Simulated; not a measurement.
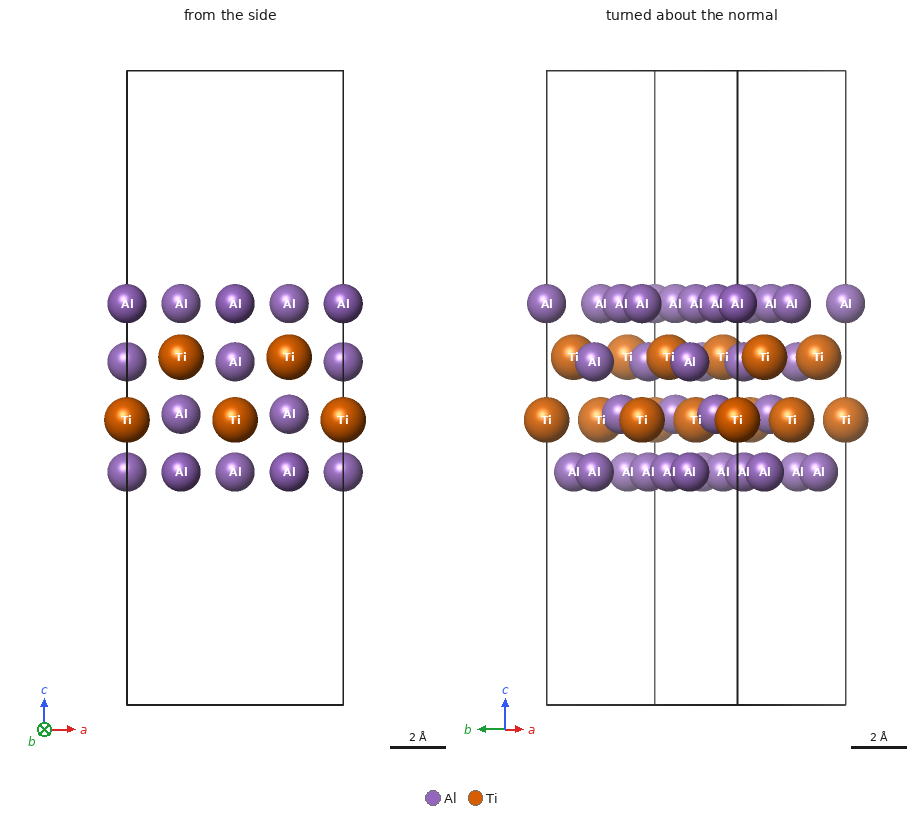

A spheres-only picture of a periodic slab, seen from the side and turned about the normal. The surface normal points up in side views; the box is the simulation cell.

The cell holds 8 Ti, 24 Al. The slab was cut from bulk TiAl2 (Cmmm).

Which elements lie outermost on each side?

Answer. The top face ends in Al, the bottom face in Al. The two faces are alike.

How thick is it?

Answer. About 6 Å from the lowest to the highest atom, with about 17 Å of vacuum to the next image.

Give the sequence of planes from the top.

Answer. Four planes: Al / TiAl / TiAl / Al.

Index the surface.

Answer. (0 1 0).

The model was built from a structure based on an entry of the Crystallography Open Database, from which, or from its relaxed cell, a slab was cut. The atoms were relaxed in a fixed cell with DFT PBE, scalar-relativistic, plane waves, PAW, but for 16 held in place.

Time and hardware: a run of the PBE relaxation behind this (32 atoms in its input) took 55 s of wall time on 4 threads of Intel Xeon 6975P-C (Granite Rapids), with a peak memory of 3.7 GiB. The host was shared, so the time is rough. The program was a development build.
